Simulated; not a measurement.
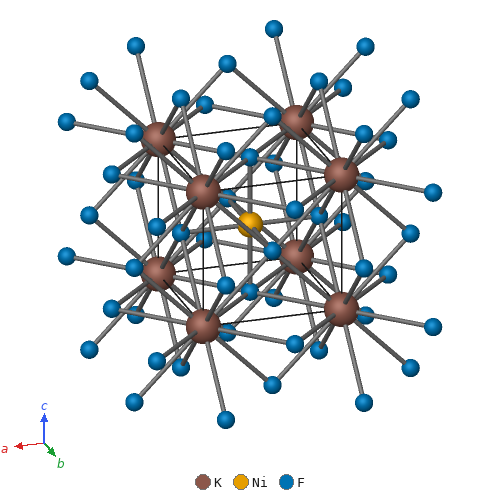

KNiF3, space group Pm-3m (No. 221), a = 4.000 Å, b = 4.000 Å, c = 4.000 Å, α = 90.00°, β = 90.00°, γ = 90.00°

```json
{"site": "K", "Wyckoff": "1a", "x": "0.0000", "y": "0.0000", "z": "0.0000"}
{"site": "Ni", "Wyckoff": "1b", "x": "0.5000", "y": "0.5000", "z": "0.5000"}
{"site": "F", "Wyckoff": "3c", "x": "0.5000", "y": "0.5000", "z": "0.0000"}
```

Source: a calculation's input that goes back to an entry of the Crystallography Open Database (an earlier step may have relaxed or displaced it).

> How is the cell volume shared among the sites in a plain Voronoi partition?

```
site  faces above 1 % of the sphere  volume (Å³)  solid angle by neighbour (%)
   K                             12        16.00                         F 100
  Ni                              6         8.00                         F 100
   F                             14        13.33               F 33 Ni 33 K 33
```

Weighted by multiplicity the volumes add up to the cell volume, 64.0 Å³.

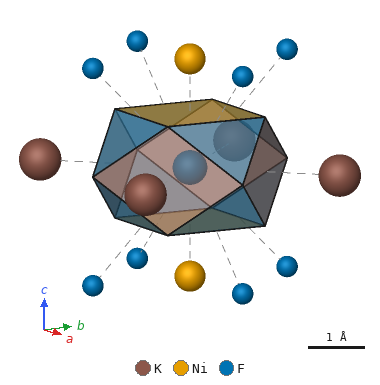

The computed Voronoi cell of F, with the neighbours that bound it.

The run behind this (5 atoms in its input) took 82 s (wall time) on 2 threads (processor not recorded). The program was a development build.
